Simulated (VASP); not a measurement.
**IrO$_{2}$: optical-spectrum calculation (part 1 of 4)**

IrO$_{2}$ (P4₂/mnm, 6 atoms in the cell), computed with Kohn-Sham DFT of a periodic cell, PBE, spin-orbit coupling, VASP PAW PBE potentials, recommended, no spin polarisation (VASP 6.6.1).

The structure derives from an entry of the Crystallography Open Database.

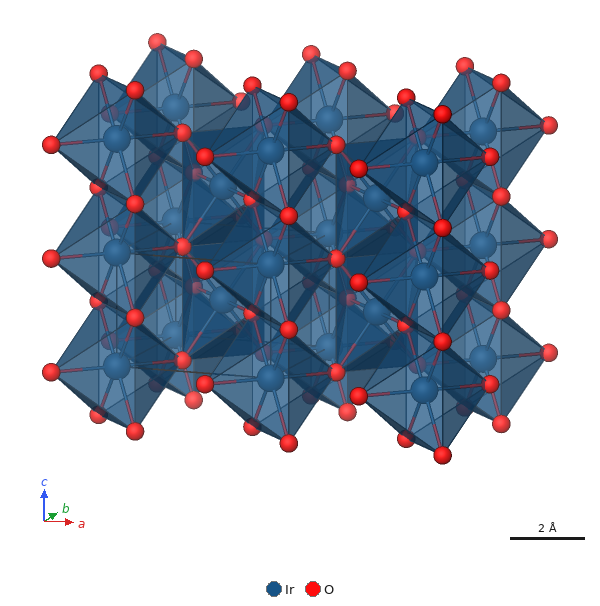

Figure 1. The structure as given in the input (polyhedral view of the cell of the calculation, repeated 2 × 1 × 2, seen slightly off an axis; polyhedra are completed across the faces of the cell).

Summary:

```tsv
quantity	value
outcome	converged
space group (tolerance 0.01 Å)	P4₂/mnm (136)
electrons treated	42
free energy	−43.1881 eV
Fermi energy of the self-consistent step	6.339 eV
gap on the k-point mesh	none (metallic)
pressure	11.20 GPa
largest force (length of the vector)	0.095 eV/Å
hardware	4 threads of Intel Xeon (Granite Rapids), 64 GiB of memory available, shared host
wall time	9.3 min (CPU time 35 min)
peak memory	3.7 GiB
```

Remarks:

The cell is under a pressure of 11.2 GPa at this level, so it is not at its volume of zero pressure.

INCAR:
```
SYSTEM = IrO2
PREC = Accurate
ENCUT = 520
EDIFF = 1E-6
ISMEAR = 0
SIGMA = 0.05
LREAL = .False.
LASPH = .True.
NELM = 80
ALGO = Normal
ISIF = 2
LWAVE = .False.
LCHARG = .False.
LNONCOLLINEAR = .True.
MAGMOM = 0 0 0 0 0 0 0 0 0 0 0 0 0 0 0 0 0 0
LORBIT = 11
LSORBIT = .True.
GGA_COMPAT = .False.
LMAXMIX = 4
GGA = PE
LOPTICS = .True.
NBANDS = 138
NEDOS = 3000
CSHIFT = 0.05
KPAR = 4
```

KPOINTS:
```
regular mesh
0
Gamma
  10 10 16
  0 0 0
```

POSCAR:
```
IrO2                                    
1.0
    4.4837704648      0.0000000000      0.0000000000
   -0.0000000000      4.4837704648      0.0000000000
    0.0000000000      0.0000000000      3.1637946960
  Ir              O             
     2     4
Direct
     0.0000000000000000    0.0000000000000000    0.0000000000000000
     0.5000000000000000    0.5000000000000000    0.5000000000000000
     0.3088508816894303    0.3088508816894303    0.0000000000000000
     0.1911491183105698    0.8088508816894302    0.5000000000000000
     0.6911491183105698    0.6911491183105698    0.0000000000000000
     0.8088508816894302    0.1911491183105698    0.5000000000000000
```

Run as:
```bash
cat potpaw_PBE.64/Ir/POTCAR potpaw_PBE.64/O/POTCAR > POTCAR
mpirun -np 4 vasp_ncl > vasp.out
```

OSZICAR:
```
N       E                     dE             d eps       ncg     rms          rms(c)
DAV:   1     0.365213985593E+03    0.36521E+03   -0.15836E+04 52164   0.610E+02
DAV:   2    -0.174088376413E+02   -0.38262E+03   -0.32223E+03 54868   0.205E+02
DAV:   3    -0.505604673078E+02   -0.33152E+02   -0.30769E+02 60856   0.659E+01
DAV:   4    -0.511889503583E+02   -0.62848E+00   -0.62531E+00 66544   0.900E+00
DAV:   5    -0.511969216686E+02   -0.79713E-02   -0.79584E-02 69648   0.877E-01    0.564E+01
DAV:   6    -0.438574280135E+02    0.73395E+01   -0.46052E+00 83504   0.232E+01    0.291E+01
DAV:   7    -0.433166249160E+02    0.54080E+00   -0.15291E+00 75118   0.110E+01    0.184E+01
DAV:   8    -0.431914552480E+02    0.12517E+00   -0.15904E-01 76318   0.258E+00    0.691E+00
DAV:   9    -0.431885349682E+02    0.29203E-02   -0.23349E-02 77816   0.717E-01    0.399E-01
DAV:  10    -0.431880425447E+02    0.49242E-03   -0.51076E-03 64338   0.412E-01    0.279E-01
DAV:  11    -0.431880898950E+02   -0.47350E-04   -0.39300E-04 74584   0.109E-01    0.192E-01
DAV:  12    -0.431881451148E+02   -0.55220E-04   -0.72664E-05 62030   0.329E-02    0.981E-02
DAV:  13    -0.431881398691E+02    0.52457E-05   -0.35361E-06 70112   0.151E-02    0.530E-02
DAV:  14    -0.431881400791E+02   -0.21006E-06   -0.45510E-06 65120   0.129E-02
   1 F= -.43188140E+02 E0= -.43186571E+02  d E =-.313745E-02  mag=    -0.0000    -0.0000     0.0000
 imaginary and real dielectric function
```

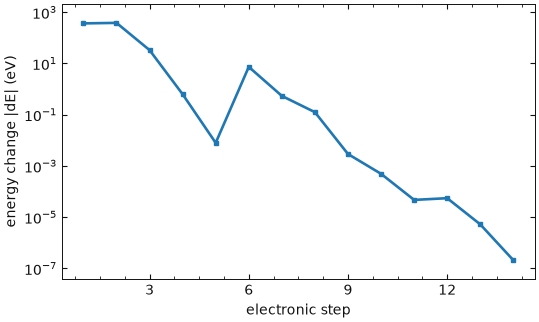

Figure 2. Convergence of the self-consistent field: energy change |dE| against the electronic step. It takes 14 electronic steps. The density is held fixed in the first few steps, and dE rises again when its update begins.

Parts of OUTCAR:
```
SYSTEM = IrO2
   PREC = Accurate
   ENCUT = 520
   EDIFF = 1E-6
   ISMEAR = 0
   LREAL = .False.
   LASPH = .True.
   NELM = 80
   ISIF = 2
   LNONCOLLINEAR = .True.
   LORBIT = 11
   LSORBIT = .True.
   GGA = PE

 ion  position               nearest neighbor table
   1  0.000  0.000  0.000-   3 1.96   5 1.96   4 1.99   6 1.99   4 1.99   6 1.99
   2  0.500  0.500  0.500-   4 1.96   6 1.96   5 1.99   3 1.99   3 1.99   5 1.99
   3  0.309  0.309  0.000-   1 1.96   2 1.99   2 1.99
   4  0.191  0.809  0.500-   2 1.96   1 1.99   1 1.99
   5  0.691  0.691  0.000-   1 1.96   2 1.99   2 1.99
   6  0.809  0.191  0.500-   2 1.96   1 1.99   1 1.99

  LATTYP: Found a simple tetragonal cell.
 ALAT       =     4.4837704648
 C/A-ratio  =     0.7056103163

  Lattice vectors:

 A1 = (   4.4837704648,   0.0000000000,   0.0000000000)
 A2 = (   0.0000000000,   4.4837704648,   0.0000000000)
 A3 = (   0.0000000000,   0.0000000000,   3.1637946960)

Analysis of symmetry for initial positions (statically):
=====================================================================
 Subroutine PRICEL returns:
 Original cell was already a primitive cell.

 Routine SETGRP: Setting up the symmetry group for a
 simple tetragonal supercell.

 Subroutine GETGRP returns: Found 16 space group operations
 (whereof  8 operations were pure point group operations)
 out of a pool of 16 trial point group operations.

The static configuration has the point symmetry D_2h.
 The point group associated with its full space group is D_4h.

Analysis of symmetry for dynamics (positions and initial velocities):
=====================================================================
 Subroutine PRICEL returns:
 Original cell was already a primitive cell.

 Routine SETGRP: Setting up the symmetry group for a
 simple tetragonal supercell.

 Subroutine GETGRP returns: Found 16 space group operations
 (whereof  8 operations were pure point group operations)
 out of a pool of 16 trial point group operations.

The dynamic configuration has the point symmetry D_2h.
 The point group associated with its full space group is D_4h.

Analysis of structural, dynamic, and magnetic symmetry:
=====================================================================
 Subroutine PRICEL returns:
 Original cell was already a primitive cell.

 Routine SETGRP: Setting up the symmetry group for a
 simple tetragonal supercell.

 Subroutine GETGRP returns: Found 16 space group operations
 (whereof  8 operations were pure point group operations)
 out of a pool of 16 trial point group operations.

The overall configuration has the point symmetry D_2h.
 The point group associated with its full space group is D_4h.

 Subroutine INISYM returns: Found 16 space group operations
 (whereof  8 operations are pure point group operations),
 and found     1 'primitive' translations

----------------------------------------------------------------------------------------

                                     Primitive cell

  volume of cell :      63.6056

  direct lattice vectors                    reciprocal lattice vectors
     4.483770465  0.000000000  0.000000000     0.223026582  0.000000000  0.000000000
     0.000000000  4.483770465  0.000000000     0.000000000  0.223026582  0.000000000
     0.000000000  0.000000000  3.163794696     0.000000000  0.000000000  0.316076135

  length of vectors
     4.483770465  4.483770465  3.163794696     0.223026582  0.223026582  0.316076135

  position of ions in fractional coordinates (direct lattice)
     0.000000000  0.000000000  0.000000000
     0.500000000  0.500000000  0.500000000
     0.308850882  0.308850882  0.000000000
     0.191149118  0.808850882  0.500000000
     0.691149118  0.691149118  0.000000000
     0.808850882  0.191149118  0.500000000

  ion indices of the primitive-cell ions
   primitive index   ion index
                 1           1
                 2           2
                 3           3
                 4           4
                 5           5
                 6           6

----------------------------------------------------------------------------------------

 KPOINTS: regular mesh

Automatic generation of k-mesh.
 Grid dimensions read from file:
 generate k-points for:   10   10   16

 Generating k-lattice:

  Cartesian coordinates                     Fractional coordinates (reciprocal lattice)
     0.022302658  0.000000000  0.000000000     0.100000000  0.000000000  0.000000000
     0.000000000  0.022302658  0.000000000     0.000000000  0.100000000  0.000000000
     0.000000000  0.000000000  0.019754758     0.000000000  0.000000000  0.062500000

  Length of vectors
     0.022302658  0.022302658  0.019754758

  Shift w.r.t. Gamma in fractional coordinates (k-lattice)
     0.000000000  0.000000000  0.000000000

 Subroutine IBZKPT returns following result:
 ===========================================

 Found    189 irreducible k-points:

 Following reciprocal coordinates:
            Coordinates               Weight
  0.000000  0.000000  0.000000      1.000000
  0.100000  0.000000  0.000000      4.000000
  0.200000  0.000000  0.000000      4.000000
  0.300000  0.000000  0.000000      4.000000
  0.400000  0.000000  0.000000      4.000000
  0.500000  0.000000  0.000000      2.000000
  0.100000  0.100000  0.000000      4.000000
  0.200000  0.100000  0.000000      8.000000
  0.300000  0.100000  0.000000      8.000000
  0.400000  0.100000  0.000000      8.000000
  0.500000  0.100000  0.000000      4.000000
  0.200000  0.200000  0.000000      4.000000
  0.300000  0.200000  0.000000      8.000000
  0.400000  0.200000  0.000000      8.000000
  0.500000  0.200000  0.000000      4.000000
  0.300000  0.300000  0.000000      4.000000
  0.400000  0.300000  0.000000      8.000000
  0.500000  0.300000  0.000000      4.000000
  0.400000  0.400000  0.000000      4.000000
  0.500000  0.400000  0.000000      4.000000
  0.500000  0.500000  0.000000      1.000000
  0.000000  0.000000  0.062500      2.000000
  0.100000  0.000000  0.062500      8.000000
  0.200000  0.000000  0.062500      8.000000
 [... further k-points ...]
   k-points           NKPTS =    189   k-points in BZ     NKDIM =    189   number of bands    NBANDS=    138
   number of dos      NEDOS =   3000   number of ions     NIONS =      6
   total plane-waves  NPLWV =  31104
   dimension x,y,z NGX =    36 NGY =   36 NGZ =   24
   dimension x,y,z NGXF=    72 NGYF=   72 NGZF=   48
   ions per type =               2   4
   NGX,Y,Z   is equivalent  to a cutoff of  13.35, 13.35, 12.61 a.u.
   NGXF,Y,Z  is equivalent  to a cutoff of  26.70, 26.70, 25.22 a.u.
 SYSTEM =  IrO2
   PREC   = accura    normal or accurate (medium, high low for compatibility)
   ISTART =      0    job   : 0-new  1-cont  2-samecut
   ICHARG =      2    charge: 1-file 2-atom 10-const
   ISPIN  =      1    spin polarized calculation?
   LNONCOLLINEAR =      T non collinear calculations
   LSORBIT =      T    spin-orbit coupling
   LASPH  =      T    aspherical Exc in radial PAW
   ENCUT  =  520.0 eV  38.22 Ry    6.18 a.u.   8.34  8.34  5.88*2*pi/ulx,y,z
   NELM   =     80;   NELMIN=  2; NELMDL= -5     # of ELM steps
   EDIFF  = 0.1E-05   stopping-criterion for ELM
   LREAL  =      F    real-space projection
   EDIFFG = 0.1E-04   stopping-criterion for IOM
   NSW    =      0    number of steps for IOM
   IBRION =     -1    ionic relax: 0-MD 1-quasi-New 2-CG
   NFREE  =      0    steps in history (QN), initial steepest desc. (CG)
   ISIF   =      2    stress and relaxation
   ISYM   =      2    0-nonsym 1-usesym 2-fastsym
   POTIM  = 0.5000    time-step for ionic-motion
   TEBEG  =    0.0;   TEEND  =   0.0 temperature during run
   PSTRESS=    0.0 pullay stress
   NELECT =      42.0000    total number of electrons
   NUPDOWN=      -1.0000    fix difference up-down
   EMIN   =  10.00;   EMAX   =-10.00  energy-range for DOS
   EFERMI =   0.00;   METHOD = LEGACY
   ISMEAR =     0;   SIGMA  =   0.05  broadening in eV -4-tet -1-fermi 0-gaus
   EFERMI_NEDOS =   21; number of points for ismear=-14 and -15
   IALGO  =     38    algorithm
   IMIX   =      4    mixing-type and parameters
     AMIX     =   0.40;   BMIX     =  1.00
     AMIX_MAG =   1.60;   BMIX_MAG =  1.00
  volume/ion in A,a.u.               =      10.60        71.54
  Fermi-wavevector in a.u.,A,eV,Ry     =   1.425584  2.693964 27.650994  2.032291
  Thomas-Fermi vector in A             =   2.545953
   LORBIT       =     11    0 simple, 1 ext, 2 COOP (PROOUT), +10 PAW based schemes
   GGA     = PE    functional components
   LHFCALC =     F    Hartree Fock is set to
   AEXX    =    0.0000 exact exchange contribution
   IVDW    =     0    specifies the selected vdW correction
   LEPSILON=     F    determine dielectric tensor
   LRPA    =     F    only Hartree local field effects (RPA)
 Gauss-broadening in eV      SIGMA  =   0.05
  energy-cutoff  :      520.00
  volume of cell :       63.61
 maximum number of plane-waves:      3488
 NGX is ok and might be reduce to    36
   NGX = 17   NGY = 17   NGZ = 11

 number of electron      41.9999994 magnetization       0.0000000      0.0000000      0.0000000

 number of electron      41.9999996 magnetization      -0.0000000     -0.0000000      0.0000000

 number of electron      41.9999996 magnetization       0.0000000     -0.0000000      0.0000000

 Free energy of the ion-electron system (eV)
  ---------------------------------------------------
  ext. energy  EPLUGINS =         0.00000000
  ---------------------------------------------------
  free energy    TOTEN  =       -43.18814008 eV

  energy without entropy =      -43.18500263  energy(sigma->0) =      -43.18657135

 E-fermi :   6.3387     XC(G=0): -12.0451     alpha+bet :-11.6939

 val. band max:        6.3288924238   @ k =   0.4000   0.3000   0.1875
 cond. band min:       6.3395321665   @ k =   0.1000   0.1000   0.4375
 fundamental gap:      0.0106397427
 Fermi energy:         6.3386662959

 k-point     1 :       0.0000    0.0000    0.0000
  band No.  band energies     occupation
      1     -14.9790      1.00000
      2     -14.9790      1.00000
      3     -13.7677      1.00000
      4     -13.7677      1.00000
      5     -12.7388      1.00000
      6     -12.7388      1.00000
      7     -12.5808      1.00000
      8     -12.5808      1.00000
      9      -3.6060      1.00000
     10      -3.6060      1.00000
     11      -3.3948      1.00000
     12      -3.3948      1.00000
     13      -1.8309      1.00000
     14      -1.8309      1.00000
     15      -1.7165      1.00000
     16      -1.7165      1.00000
     17      -1.6304      1.00000
     18      -1.6304      1.00000
     19       1.0680      1.00000
     20       1.0680      1.00000
     21       1.2673      1.00000
     22       1.2673      1.00000
     23       1.5081      1.00000
     24       1.5081      1.00000
     25       2.7076      1.00000
     26       2.7076      1.00000
     27       3.3481      1.00000
     28       3.3481      1.00000
     29       3.3805      1.00000
     30       3.3805      1.00000
     31       3.4283      1.00000
     32       3.4283      1.00000
     33       3.5505      1.00000
     34       3.5505      1.00000
     35       3.7611      1.00000
     36       3.7611      1.00000
     37       4.0076      1.00000
     38       4.0076      1.00000
     39       4.0158      1.00000
     40       4.0158      1.00000
     41       4.4303      1.00000
     42       4.4303      1.00000
     43       7.1931      0.00000
     44       7.1931      0.00000
     45       7.6036      0.00000
     46       7.6036      0.00000
     47      10.3312      0.00000
     48      10.3312      0.00000
     49      10.6018      0.00000
     50      10.6018      0.00000
     51      10.6924      0.00000
     52      10.6924      0.00000
     53      12.1551      0.00000
     54      12.1551      0.00000

 k-point     2 :       0.1000    0.0000    0.0000
  band No.  band energies     occupation
      1     -14.9394      1.00000
      2     -14.9394      1.00000
      3     -13.7620      1.00000
      4     -13.7620      1.00000
      5     -12.7764      1.00000
      6     -12.7764      1.00000
      7     -12.6224      1.00000
      8     -12.6224      1.00000
      9      -3.5028      1.00000
     10      -3.5028      1.00000
     11      -3.3165      1.00000
     12      -3.3165      1.00000
     13      -1.8144      1.00000
     14      -1.8144      1.00000
     15      -1.7070      1.00000
     16      -1.7070      1.00000
     17      -1.5652      1.00000
     18      -1.5652      1.00000
     19       1.0182      1.00000
     20       1.0182      1.00000
     21       1.1124      1.00000
     22       1.1124      1.00000
     23       1.3594      1.00000
     24       1.3594      1.00000
     25       2.4599      1.00000
     26       2.4599      1.00000
     27       2.9954      1.00000
     28       2.9954      1.00000
     29       3.1755      1.00000
     30       3.1755      1.00000
     31       3.6488      1.00000
     32       3.6488      1.00000
     33       3.7259      1.00000
     34       3.7259      1.00000
     35       3.9434      1.00000
     36       3.9434      1.00000
     37       4.0170      1.00000
     38       4.0170      1.00000
     39       4.1471      1.00000
     40       4.1471      1.00000
     41       4.5789      1.00000
     42       4.5789      1.00000
     43       7.3645      0.00000
     44       7.3645      0.00000
     45       7.5281      0.00000
     46       7.5281      0.00000
     47      10.2896      0.00000
     48      10.2896      0.00000
     49      10.6341      0.00000
     50      10.6341      0.00000
     51      10.7808      0.00000
     52      10.7808      0.00000
     53      12.0631      0.00000
     54      12.0631      0.00000
```
